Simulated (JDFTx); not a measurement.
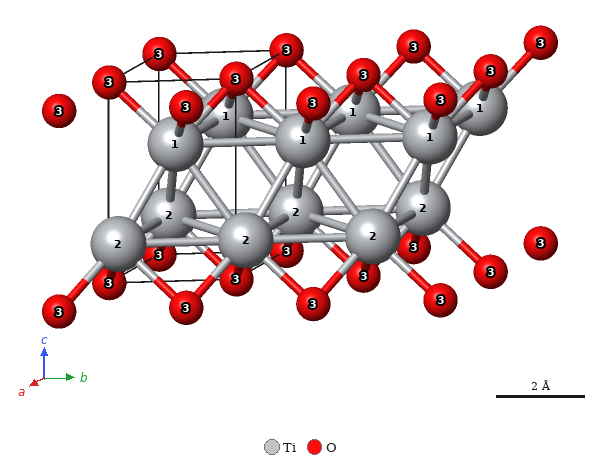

**Figure 1.** The structure (ball-and-stick view of the cell of the calculation, repeated 2 × 3 × 1, seen slightly off an axis; atoms are numbered from 1 in the order of the input).

## Single-point calculation, with input and output: Ti₂O

System: Ti₂O (P1, 3 atoms in the cell).
Method: Kohn-Sham DFT of a periodic cell, PBE, PseudoDojo-SR-PBE-0.5-standard, no spin polarisation (JDFTx 1.7.0 (patched build)).

The structure derives from an entry of the Crystallography Open Database. It belongs to a series of runs on one base structure; here: atoms moved at random by about 0.05 A.

Output
```
*************** JDFTx 1.7.0 (patched build) ***************

Input parsed successfully to the following command list (including defaults):
[... the input with its defaults ...]

---------- Setting up symmetries ----------

Found 24 point-group symmetries of the bravais lattice
Found 1 space-group symmetries with basis
Applied RMS atom displacement 0 bohrs to make symmetries exact.

---------- Initializing the Grid ----------
R =
[      5.51687     -2.75843            0  ]
[            0      4.77775            0  ]
[            0            0      8.90628  ]
unit cell volume = 234.753
G =
[     1.1389   0.657547         -0  ]
[          0    1.31509          0  ]
[          0         -0   0.705478  ]
Minimum fftbox size, Smin = [  48  48  76  ]
Chosen fftbox size, S = [  48  48  80  ]

---------- Initializing tighter grid for wavefunction operations ----------
R =
[      5.51687     -2.75843            0  ]
[            0      4.77775            0  ]
[            0            0      8.90628  ]
unit cell volume = 234.753
G =
[     1.1389   0.657547         -0  ]
[          0    1.31509          0  ]
[          0         -0   0.705478  ]
Minimum fftbox size, Smin = [  36  36  52  ]
Chosen fftbox size, S = [  36  36  54  ]

---------- Exchange Correlation functional ----------
Initalized PBE GGA exchange.
Initalized PBE GGA correlation.

---------- Setting up pseudopotentials ----------
Width of ionic core gaussian charges (only for fluid interactions / plotting) set to 0

Reading pseudopotential file 'pseudo/Ti.upf':
  'Ti' pseudopotential, 'PBE' functional
  Generated using ONCVPSP code by D. R. Hamann
  12 valence electrons, 4 orbitals, 6 projectors, 1001 radial grid points, with lMax = 2
    3S    l: 0   occupation:  2.0   eigenvalue: -2.301740
    3P    l: 1   occupation:  6.0   eigenvalue: -1.428110
    3D    l: 2   occupation:  2.0   eigenvalue: -0.156511
    4S    l: 0   occupation:  2.0   eigenvalue: -0.164159
  Core radius for overlap checks: 1.61 bohrs.

Reading pseudopotential file 'pseudo/O.upf':
  'O' pseudopotential, 'PBE' functional
  Generated using ONCVPSP code by D. R. Hamann
  6 valence electrons, 2 orbitals, 5 projectors, 936 radial grid points, with lMax = 2
    2S    l: 0   occupation:  2.0   eigenvalue: -0.880572
    2P    l: 1   occupation:  4.0   eigenvalue: -0.331869
  Core radius for overlap checks: 1.39 bohrs.

Initialized 2 species with 3 total atoms.

Folded 1 k-points by 10x10x6 to 600 k-points.

---------- Setting up k-points, bands, fillings ----------
Adding inversion symmetry to k-mesh for non-inversion-symmetric unit cell.
Reduced to 304 k-points under symmetry.
Computing the number of bands and number of electrons
Calculating initial fillings.
nElectrons:  30.000000   nBands: 22   nStates: 304

----- Setting up reduced wavefunction bases (one per k-point) -----
average nbasis = 3052.188 , ideal nbasis = 3051.967

---------- Setting up ewald sum ----------
Optimum gaussian width for ewald sums = 2.049245 bohr.
Real space sum over 1521 unit cells with max indices [  6  6  4  ]
Reciprocal space sum over 2873 terms with max indices [  6  6  8  ]

---------- Allocating electronic variables ----------
Initializing wave functions:  linear combination of atomic orbitals
Ti pseudo-atom occupations:   s ( 2 2 )  p ( 6 )  d ( 2 )
O pseudo-atom occupations:   s ( 2 )  p ( 4 )
	FillingsUpdate:  mu: +0.619142583  nElectrons: 30.000000
LCAOMinimize: Iter:   0  F: -132.5193828026268363  |grad|_K:  1.746e-03  alpha:  1.000e+00
	FillingsUpdate:  mu: +0.630727433  nElectrons: 30.000000
LCAOMinimize: Iter:   1  F: -132.5748386873647746  |grad|_K:  1.233e-03  alpha:  1.069e-01  linmin: -4.278e-01  cgtest:  9.141e-01
LCAOMinimize: Encountered beta<0, resetting CG.
[... 13 lines of inner loops ...]
LCAOMinimize: Iter:   7  F: -132.6191582494211616  |grad|_K:  4.122e-06  alpha:  1.084e-01  linmin:  8.217e-04  cgtest: -2.690e-03
	FillingsUpdate:  mu: +0.642181938  nElectrons: 30.000000
LCAOMinimize: Iter:   8  F: -132.6191586442650419  |grad|_K:  1.588e-06  alpha:  2.448e-01  linmin: -4.442e-04  cgtest:  5.251e-03
LCAOMinimize: Converged (|Delta F|<1.000000e-06 for 2 iters).

-------- Electronic minimization -----------
Will mix electronic density at each iteration.
	FillingsUpdate:  mu: +0.642181944  nElectrons: 30.000000
	FillingsUpdate:  mu: +0.628664276  nElectrons: 30.000000
SCF: Cycle:  0   F: -132.721194183667166   dF: -1.020e-01   |Residual|: 2.323e-01   |deigs|: 1.007e-02
	FillingsUpdate:  mu: +0.606704431  nElectrons: 30.000000
SCF: Cycle:  1   F: -132.755329618878164   dF: -3.414e-02   |Residual|: 7.989e-02   |deigs|: 3.608e-02
	FillingsUpdate:  mu: +0.592060127  nElectrons: 30.000000
SCF: Cycle:  2   F: -132.762371470625766   dF: -7.042e-03   |Residual|: 2.812e-02   |deigs|: 2.069e-02
	FillingsUpdate:  mu: +0.592585822  nElectrons: 30.000000
SCF: Cycle:  3   F: -132.762899648992573   dF: -5.282e-04   |Residual|: 1.522e-02   |deigs|: 1.919e-03
	FillingsUpdate:  mu: +0.594337657  nElectrons: 30.000000
SCF: Cycle:  4   F: -132.762082098806019   dF: +8.176e-04   |Residual|: 1.509e-02   |deigs|: 2.757e-03
	FillingsUpdate:  mu: +0.594484049  nElectrons: 30.000000
SCF: Cycle:  5   F: -132.762985736833912   dF: -9.036e-04   |Residual|: 6.446e-03   |deigs|: 5.958e-04
	FillingsUpdate:  mu: +0.593573664  nElectrons: 30.000000
SCF: Cycle:  6   F: -132.763012344002107   dF: -2.661e-05   |Residual|: 1.535e-03   |deigs|: 1.336e-03
	FillingsUpdate:  mu: +0.593371348  nElectrons: 30.000000
SCF: Cycle:  7   F: -132.763016940834035   dF: -4.597e-06   |Residual|: 5.158e-04   |deigs|: 3.149e-04
	FillingsUpdate:  mu: +0.593409471  nElectrons: 30.000000
SCF: Cycle:  8   F: -132.763018631080854   dF: -1.690e-06   |Residual|: 2.616e-04   |deigs|: 6.291e-05
	FillingsUpdate:  mu: +0.593433550  nElectrons: 30.000000
SCF: Cycle:  9   F: -132.763019554009702   dF: -9.229e-07   |Residual|: 2.240e-04   |deigs|: 3.838e-05
	FillingsUpdate:  mu: +0.593427832  nElectrons: 30.000000
SCF: Cycle: 10   F: -132.763020097353348   dF: -5.433e-07   |Residual|: 3.404e-04   |deigs|: 8.613e-06
	FillingsUpdate:  mu: +0.593418271  nElectrons: 30.000000
SCF: Cycle: 11   F: -132.763020457166817   dF: -3.598e-07   |Residual|: 4.622e-04   |deigs|: 1.408e-05
	FillingsUpdate:  mu: +0.593414242  nElectrons: 30.000000
SCF: Cycle: 12   F: -132.763020670034450   dF: -2.129e-07   |Residual|: 5.462e-04   |deigs|: 6.775e-06
	FillingsUpdate:  mu: +0.593409246  nElectrons: 30.000000
SCF: Cycle: 13   F: -132.763020788336291   dF: -1.183e-07   |Residual|: 6.204e-04   |deigs|: 7.716e-06
	FillingsUpdate:  mu: +0.593418042  nElectrons: 30.000000
SCF: Cycle: 14   F: -132.763020944516285   dF: -1.562e-07   |Residual|: 6.139e-04   |deigs|: 1.302e-05
	FillingsUpdate:  mu: +0.593433601  nElectrons: 30.000000
SCF: Cycle: 15   F: -132.763021122045814   dF: -1.775e-07   |Residual|: 5.472e-04   |deigs|: 2.394e-05
	FillingsUpdate:  mu: +0.593441015  nElectrons: 30.000000
SCF: Cycle: 16   F: -132.763021207326119   dF: -8.528e-08   |Residual|: 5.219e-04   |deigs|: 1.115e-05
	FillingsUpdate:  mu: +0.593441634  nElectrons: 30.000000
SCF: Cycle: 17   F: -132.763021248126279   dF: -4.080e-08   |Residual|: 5.322e-04   |deigs|: 9.937e-07
	FillingsUpdate:  mu: +0.593441878  nElectrons: 30.000000
SCF: Cycle: 18   F: -132.763021277817927   dF: -2.969e-08   |Residual|: 5.443e-04   |deigs|: 5.603e-07
	FillingsUpdate:  mu: +0.593441089  nElectrons: 30.000000
SCF: Cycle: 19   F: -132.763021295951717   dF: -1.813e-08   |Residual|: 5.556e-04   |deigs|: 1.315e-06
	FillingsUpdate:  mu: +0.593494886  nElectrons: 30.000000
SCF: Cycle: 20   F: -132.763021630674444   dF: -3.347e-07   |Residual|: 2.630e-04   |deigs|: 8.158e-05
	FillingsUpdate:  mu: +0.593514875  nElectrons: 30.000000
SCF: Cycle: 21   F: -132.763021696531979   dF: -6.586e-08   |Residual|: 1.854e-04   |deigs|: 2.952e-05
	FillingsUpdate:  mu: +0.593509901  nElectrons: 30.000000
SCF: Cycle: 22   F: -132.763021702177298   dF: -5.645e-09   |Residual|: 2.007e-04   |deigs|: 7.474e-06
	FillingsUpdate:  mu: +0.593504777  nElectrons: 30.000000
SCF: Cycle: 23   F: -132.763021706242085   dF: -4.065e-09   |Residual|: 2.208e-04   |deigs|: 7.757e-06
	FillingsUpdate:  mu: +0.593499199  nElectrons: 30.000000
SCF: Cycle: 24   F: -132.763021703228731   dF: +3.013e-09   |Residual|: 2.449e-04   |deigs|: 8.146e-06
	FillingsUpdate:  mu: +0.593498131  nElectrons: 30.000000
SCF: Cycle: 25   F: -132.763021700831246   dF: +2.397e-09   |Residual|: 2.551e-04   |deigs|: 1.761e-06
	FillingsUpdate:  mu: +0.593499859  nElectrons: 30.000000
SCF: Cycle: 26   F: -132.763021706491628   dF: -5.660e-09   |Residual|: 2.484e-04   |deigs|: 2.478e-06
	FillingsUpdate:  mu: +0.593495150  nElectrons: 30.000000
SCF: Cycle: 27   F: -132.763021690977041   dF: +1.551e-08   |Residual|: 2.735e-04   |deigs|: 7.223e-06
	FillingsUpdate:  mu: +0.593524070  nElectrons: 30.000000
SCF: Cycle: 28   F: -132.763021771580526   dF: -8.060e-08   |Residual|: 1.062e-04   |deigs|: 4.477e-05
	FillingsUpdate:  mu: +0.593521152  nElectrons: 30.000000
SCF: Cycle: 29   F: -132.763021778858558   dF: -7.278e-09   |Residual|: 7.030e-05   |deigs|: 5.490e-06
	FillingsUpdate:  mu: +0.593523870  nElectrons: 30.000000
SCF: Cycle: 30   F: -132.763021784297621   dF: -5.439e-09   |Residual|: 4.036e-05   |deigs|: 5.066e-06
	FillingsUpdate:  mu: +0.593516295  nElectrons: 30.000000
SCF: Cycle: 31   F: -132.763021785407204   dF: -1.110e-09   |Residual|: 4.142e-05   |deigs|: 1.066e-05
	FillingsUpdate:  mu: +0.593519537  nElectrons: 30.000000
SCF: Cycle: 32   F: -132.763021787613638   dF: -2.206e-09   |Residual|: 1.399e-05   |deigs|: 5.860e-06
	FillingsUpdate:  mu: +0.593522165  nElectrons: 30.000000
SCF: Cycle: 33   F: -132.763021788120597   dF: -5.070e-10   |Residual|: 8.134e-06   |deigs|: 3.715e-06
	FillingsUpdate:  mu: +0.593521487  nElectrons: 30.000000
SCF: Cycle: 34   F: -132.763021788446395   dF: -3.258e-10   |Residual|: 3.333e-06   |deigs|: 1.143e-06
SCF: Converged (|Delta E|<1.000000e-09 for 2 iters).

Setting wave functions to eigenvectors of Hamiltonian
Converging empty states (this may take a while): |deigs|: 1.054e-06

# Stress tensor in Cartesian coordinates [Eh/a0^3]:
[ -0.000346508  1.08574e-05 -2.96476e-06  ]
[  1.08574e-05 -0.000331655  1.05445e-05  ]
[ -2.96476e-06  1.05445e-05 -0.000523622  ]

# Ionic positions in lattice coordinates:
ion Ti   0.342091000000000   0.661709000000000   0.729145000000000 1
ion Ti   0.672070000000000   0.343245000000000   0.283704000000000 1
ion O   0.012658000000000   0.011272000000000   0.001225000000000 1

# Forces in Cartesian coordinates:
force Ti  -0.001545037852090   0.004134542980480   0.015483708061549 1
force Ti   0.002117936197136  -0.000113488046508  -0.021967654653713 1
force O  -0.000573963822430  -0.004022675197634   0.006483388453028 1

# Energy components:
   Eewald =     -104.6006958992528553
       EH =       24.6977432755916944
     Eloc =      -90.6029168302140135
      Enl =       -1.3713620192121656
      Exc =      -21.7680767106017008
 Exc_core =        2.6004374183572629
       KE =       58.2821208539463953
-------------------------------------
     Etot =     -132.7627499113853560
       TS =        0.0002718770610363
-------------------------------------
        F =     -132.7630217884463946

IonicMinimize: Iter:   0  F: -132.763021788446395  |grad|_K:  9.457e-03
IonicMinimize: None of the convergence criteria satisfied after 0 iterations.

#--- Lowdin population analysis ---
# oxidation-state Ti +0.487 +0.476
# oxidation-state O -0.732

Dumping 'run.eigStats' ...
	eMin: -1.506004 at state 0 ( [ +0.000000 +0.000000 +0.000000 ] spin 0 )
	HOMO: +0.593175 at state 268 ( [ +0.400000 -0.100000 +0.333333 ] spin 0 )
	mu  : +0.593521
	LUMO: +0.595267 at state 8 ( [ +0.000000 +0.100000 -0.333333 ] spin 0 )
	eMax: +0.759935 at state 230 ( [ +0.400000 +0.300000 +0.000000 ] spin 0 )
	HOMO-LUMO gap: +0.002092
	Optical gap  : +0.015509 at state 89 ( [ +0.100000 -0.100000 +0.500000 ] spin 0 )
Done!
```

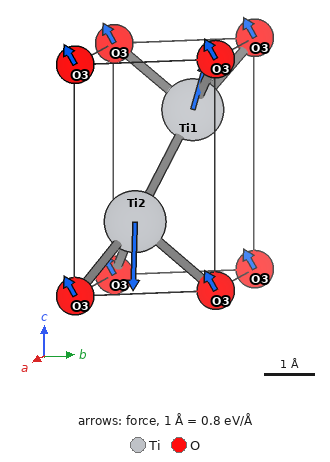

**Figure 2.** Forces on the atoms as blue arrows (ball-and-stick view of the cell of the calculation, seen slightly off an axis; atoms are numbered from 1 in the order of the input). The largest act on Ti2 (1.13 eV/Å); Ti1 (0.83 eV/Å); O3 (0.39 eV/Å). The geometry is not a stationary point of this energy.

This output came from the following input.

Input file
```
lattice \
    5.5168664482    -2.7584332241     0.0000000000 \
    0.0000000000     4.7777464934     0.0000000000 \
    0.0000000000     0.0000000000     8.9062792254
coords-type Lattice
ion Ti     0.3420910000     0.6617090000     0.7291450000 1
ion Ti     0.6720700000     0.3432450000     0.2837040000 1
ion O      0.0126580000     0.0112720000     0.0012250000 1

ion-species pseudo/Ti.upf
ion-species pseudo/O.upf
elec-cutoff 42 336
elec-ex-corr gga-PBE
kpoint-folding 10 10 6
elec-smearing Fermi 0.0018374661
elec-n-bands 22
electronic-SCF nIterations 100 energyDiffThreshold 1e-09
electronic-minimize nIterations 30 energyDiffThreshold 1e-7
converge-empty-states yes
forces-output-coords Cartesian

dump-name run.$VAR
dump End Ecomponents EigStats BandEigs Kpoints Forces Stress ElecDensity Dtot KEdensity
```

Run as:
```bash
jdftx -c 1 -i Ti2O.in -o Ti2O.out
```

Summary

- outcome: converged
- space group (tolerance 0.01 Å): P1 (1)
- electrons treated: 30
- free energy: −3612.6659 eV
- Fermi energy: 16.151 eV
- gap on the k-point mesh: none (metallic)
- pressure: 11.79 GPa
- largest force (length of the vector): 1.135 eV/Å
- hardware: 1 thread of Arm Neoverse V1, 24 GiB of memory available, shared host
- wall time: 37 min
- peak memory: 1.1 GiB

Notes

The cell is under a pressure of 11.8 GPa at this level, so it is not at its volume of zero pressure.
